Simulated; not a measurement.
GaN

```xyz
8
Lattice="3.3741 0.0000 0.0000 0.0000 -5.5133 0.0000 0.0000 0.0000 -5.1836" Properties=species:S:1:pos:R:3 pbc="T T T"
Ga    0.0000   -3.6755   -0.0046
Ga    1.6870   -0.9189   -0.0046
Ga    1.6870   -4.5944   -2.5964
Ga    0.0000   -1.8377   -2.5964
N     0.0000   -3.6755   -3.2351
N     1.6870   -0.9189   -3.2351
N     1.6870   -4.5944   -0.6433
N     0.0000   -1.8377   -0.6433
```

Space group Cmc2₁; changed on purpose from its base cell (strain +0.0600 x Voigt [1, 0, 0, 0, 0, 0], atoms carried along); not relaxed (largest force 0.5 eV/Å); computed pressure about −10 GPa in this cell.

The calculation used an electronic-structure code, DFT r2SCAN, scalar-relativistic, plane waves, PAW.

In a PAW calculation such maps are meaningful between the atoms, not at the nuclei.

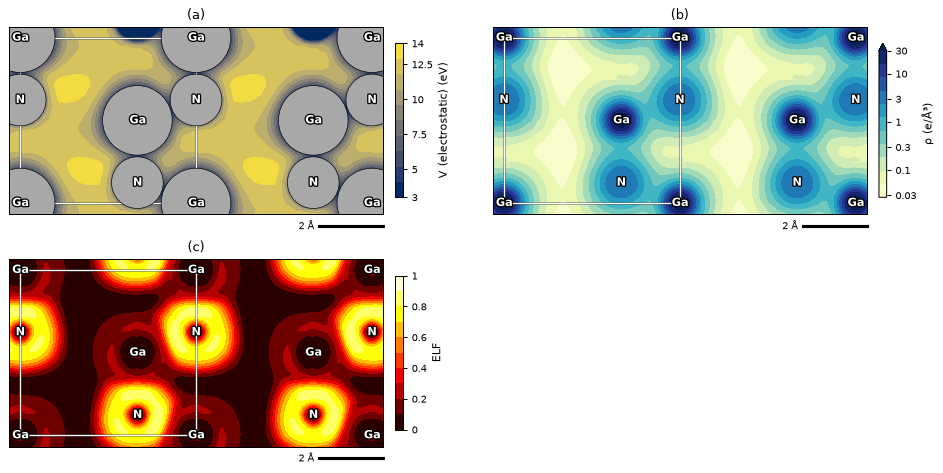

Figure 1. (a) electrostatic potential energy of an electron; (b) valence charge density (pseudo); (c) electron localisation function on the (100) plane of the conventional cell. Grey discs cover the atomic cores in the potential map.

> Interpret the plot.

- Atoms in the plane: Ga and N.
- Ga–N (1.95 Å): ρ at the midpoint is about 0.75 e/Å³; the ELF peaks at about 0.85 in the valence shell of N, 0.7 Å from its nucleus, and is about 0.50 at the midpoint.
- Between the atoms the lowest density in this plane is 0.03 e/Å³.
- Outside the cores the potential energy rises away from the atoms and is highest about 1.4 Å from the nearest atoms; its zero is arbitrary.

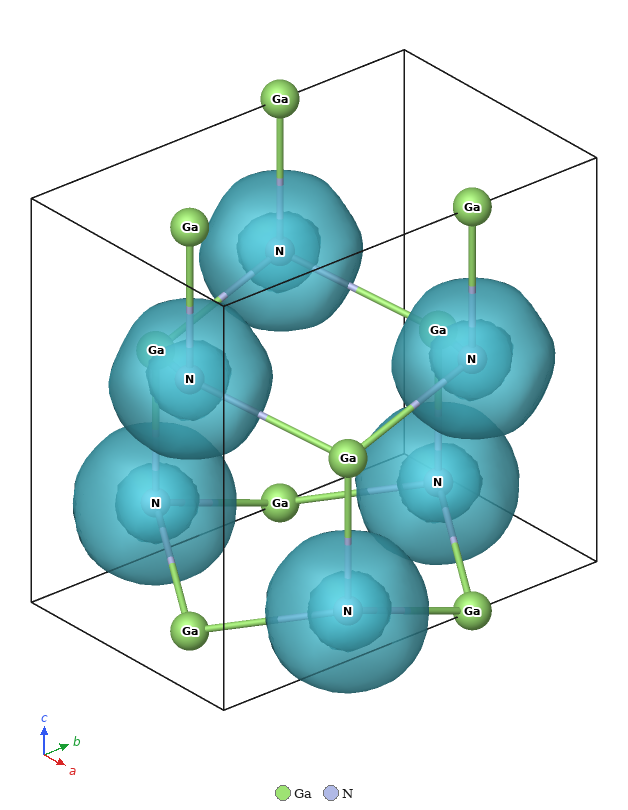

Figure 2. Isosurface of the electron localisation function at 0.7 (cyan), seen at an oblique angle. Only the valence region is drawn (cores and ρ < 0.01 e/Å³ removed). Sticks mark near contacts.

> What do the ELF domains correspond to?

The surface consists of four regions wrapped around N (the valence shell of each), counted in one cell of 8 atoms. Any copies at cell faces, edges or corners count once. Profiles from the grid: Ga–N (2.02 Å): the ELF peaks at about 0.85 in the valence shell of N, 0.7 Å from its nucleus, and is about 0.45 at the midpoint.

> Metal or insulator at this level of theory?

It is gapped, with a Kohn–Sham gap of 1.9 eV at the computed k-points, an upper bound to the gap of this method.

Run time: the r2SCAN single point behind this (4 atoms in its input) took 45 s (wall time) on one thread of Arm Neoverse V2, with a peak memory of 0.57 GiB. Launch command: `dft run input.yaml --threads 1 --pin off --max-ram 2560MiB --backend cpu --events-out ev --progress --plain --runs-dir out`. The host was shared, so the time is rough. The program was a development build.
